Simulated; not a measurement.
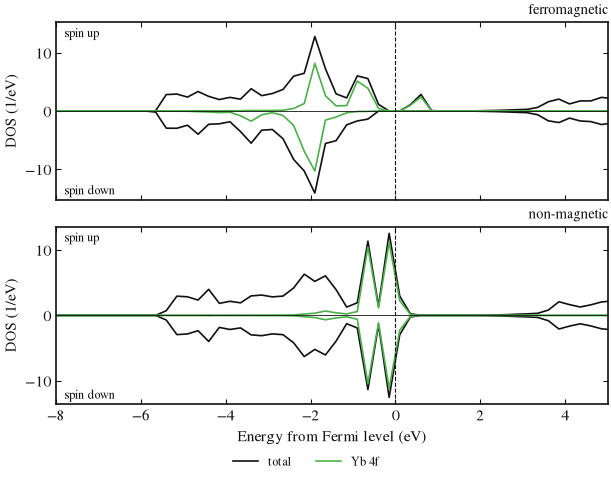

Spin-resolved densities of states of YbBi₂BrO₄, space group P4/mmm (No. 123), 8 atoms in the cell, a database entry, rescaled, in two magnetic states on the same cell (spin down negative; each from its own Fermi level; a run without spin polarisation is drawn as two equal halves). Computed with an electronic-structure code: DFT with r2SCAN, PAW plane waves, spin-polarised, 6×6×3 k mesh.

**How does the magnetic order change the electronic structure?**

Ferromagnetic: net moment 1.0 μB, local moments 1.0 μB in all, gap 0.77 eV; non-magnetic: metal.

**Which of these states is lowest in energy?**

The ferromagnetic one; the non-magnetic state lies 80 meV an atom higher. Other orders weren't compared here.

Spin-orbit coupling is left out, which matters for Bi and Yb.

Run times: of two timed runs behind this (inputs of 8 atoms), the shorter needed 55 s of wall time and the longer 82 s, on one thread (processor not recorded). The program was a development build.
